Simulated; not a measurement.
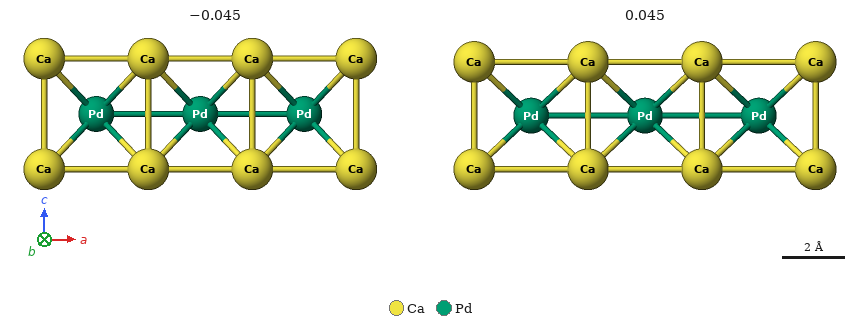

Crystalline CaPd (set up in Pm-3m), under uniaxial strain along a (b, c relaxed, atoms fixed by symmetry), with energies (extrapolated to zero smearing) counted from the relaxed crystal, which is the row at zero. The picture shows the first and the last member. The picture is a ball-and-stick view of the cell of the calculation, repeated 3 × 1 × 1 with one cell outlined, seen along the b axis.

Computed with an electronic-structure code: DFT PBE, scalar-relativistic, plane waves, PAW. (plane-wave cutoff 420 eV; k-point mesh 12 × 12 × 12; occupations gaussian; smearing width 0.1 eV; no spin polarisation; force threshold 0.008 eV/Å)

| strain | energy (meV/atom) | a (Å) | b (Å) |
| --- | --- | --- | --- |
| −0.045 | 8.01 | 3.378 | 3.593 |
| −0.03 | ? | ? | ? |
| −0.015 | 0.74 | 3.485 | 3.555 |
| 0.0 | 0.00 | 3.538 | 3.538 |
| 0.015 | 0.78 | 3.591 | 3.520 |
| 0.03 | 3.56 | 3.644 | 3.504 |
| 0.045 | 8.18 | 3.697 | 3.487 |

### Estimate the missing row from the others, and compare with the calculation.

A parabola through three neighbouring rows (−0.045, −0.015, 0.0) gives, with Lagrange weights, (0.3333)(8.01) + (1.0000)(0.74) + (−0.3333)(0.00) = 3.41 meV/atom. The calculation gives 3.57 meV/atom (a = 3.432 Å, b = 3.573 Å). The estimate is 0.16 meV/atom too low. From the first member to the last: Ca–Ca 3.378 → 3.697 Å, Pd–Pd 3.378 → 3.697 Å, Ca–Ca 3.593 → 3.487 Å.

The whole series:

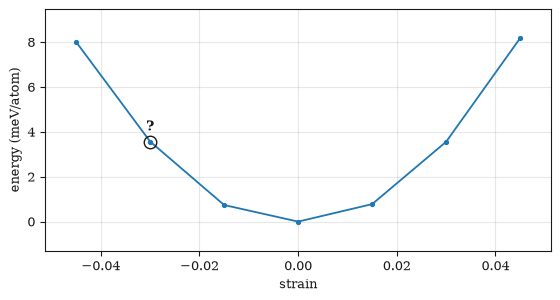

Wall-clock times with 2 atoms in the input, where recorded: PBE single point, 3.4 s; PBE cell relaxation (6 runs), 57 to 69 s each. They ran on one thread (processor not recorded). This isn't a like-for-like benchmark. The program was a development build.
